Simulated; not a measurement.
Given this structure:

```xyz
12
Lattice="5.9366 0.0000 0.0000 0.0000 5.9366 0.0000 0.0000 0.0000 9.5713" Properties=species:S:1:pos:R:3 pbc="T T T"
Ge    0.0000    2.9683    2.3928
Ge    0.0000    0.0000    0.0000
Se    1.4842    1.5557    3.5892
Se    4.5240    1.4842    1.1964
Se    1.4127    4.4525    1.1964
Se    4.4525    4.3810    3.5892
Ge    2.9683    0.0000    7.1785
Ge    2.9683    2.9683    4.7857
Se    4.4525    4.5240    8.3749
Se    1.5557    4.4525    5.9821
Se    4.3810    1.4842    5.9821
Se    1.4842    1.4127    8.3749
```

Question: Describe what this structure looks like.

Answer: The material is GeSe2. Its lattice is body-centred tetragonal, its space group I-42d (No. 122). Cell content 4 Ge, 8 Se; Z = 4. The polyhedra are GeSe4 tetrahedra; they share corners. Around each Ge lie four Se in a distorted tetrahedral arrangement at 2.37 Å. The neighbours of Se are two Ge in a bent arrangement at 2.37 Å. The bonds build a three-dimensional framework.

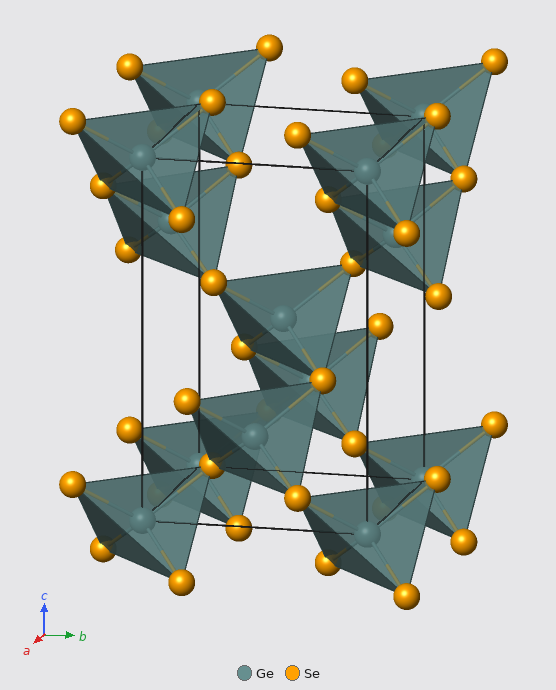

The crystal in a polyhedral representation, seen slightly off an axis. The lines enclose the conventional unit cell; boundary atoms appear with their images. Some neighbours outside the box are added. Colours: germanium teal, selenium orange.

The cell started as a structure listed in the Materials Project. Earlier steps of the study may have refined or changed the cell and positions. It was run through an electronic-structure code as a DFT input.

A run of the PBE single point behind this (6 atoms in its input) took 35 s (wall time) on one thread of Intel Xeon Platinum 8259CL (Skylake/Cascade Lake), with a peak memory of 0.56 GiB. The command was `dft run input.yaml --threads 1 --pin off --max-ram 2560MiB --backend cpu --events-out ev --progress --plain --runs-dir out`. The host was shared with other jobs. The program was a development build.
